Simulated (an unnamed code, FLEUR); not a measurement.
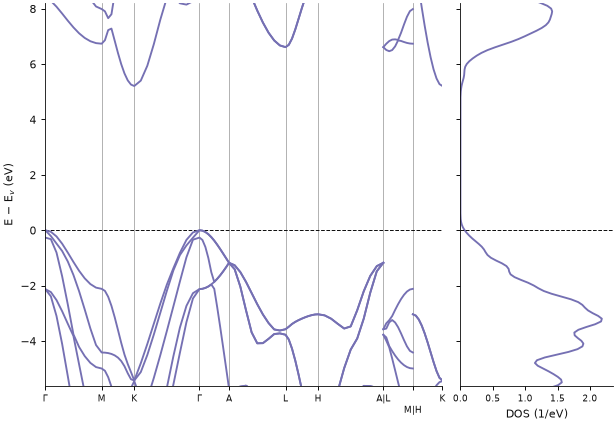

Band structure and density of states. Energies are counted from the top of the valence band. The DOS curve is built from the levels of the k mesh with Gaussians 0.55 eV wide, which also blur the band edges; ripples of that width can come from the mesh.

> Which of these calculations gave it?
A. cubic perovskite-type KMgF₃, space group Pm-3m (No. 221), 5 atoms in the cell (cubic a = 3.986 Å); r2SCAN
B. cubic perovskite-type CsPbCl₃, space group Pm-3m, 5 atoms in the cell (cubic a = 5.605 Å); PBEsol
C. MoSi₂, space group I4/mmm, 3 atoms in the primitive cell (a = 3.200 Å, c = 7.861 Å (tetragonal axes)); PBEsol
D. wurtzite BN, space group P6_3mc, 4 atoms in the cell, relaxed with r2SCAN (a = 2.544 Å, c = 4.208 Å (hexagonal axes)); PBE

D. The material is gapped. The gap along this path is 5.21 eV and indirect, from the valence-band top at Γ to the conduction-band bottom at K; the smallest direct gap is 8.30 eV, between Γ and M. Two bands meet at the valence-band top at Γ: it is doubly degenerate (spin aside). The direct gaps are 10.64 eV at K, 10.19 eV at L and 8.85 eV at M. A hexagonal (primitive) lattice: the path Γ–M–K–Γ–A–L–H–A|L–M|H–K runs through the special points of its Brillouin zone.

Level of theory: PBE, unnamed-code PAW set, no spin polarisation, no spin-orbit coupling, 12×12×6 k mesh, 420 eV cutoff, Fermi-Dirac smearing of 0.02 eV; code unnamed.

LDA, GGA and most meta-GGA functionals understate gaps. The cell is at 5 GPa in this functional. The usual form of BN is layered hexagonal.

Cost (wall time), for example: PBE band structure in the unnamed code (4 atoms), 1.6 s on 4 threads; PBEsol band structure in the unnamed code (3 atoms), 52 s on 2 threads. Each time covers all that its run computed. The hosts were shared, so the times are rough. The unnamed code was a development build.
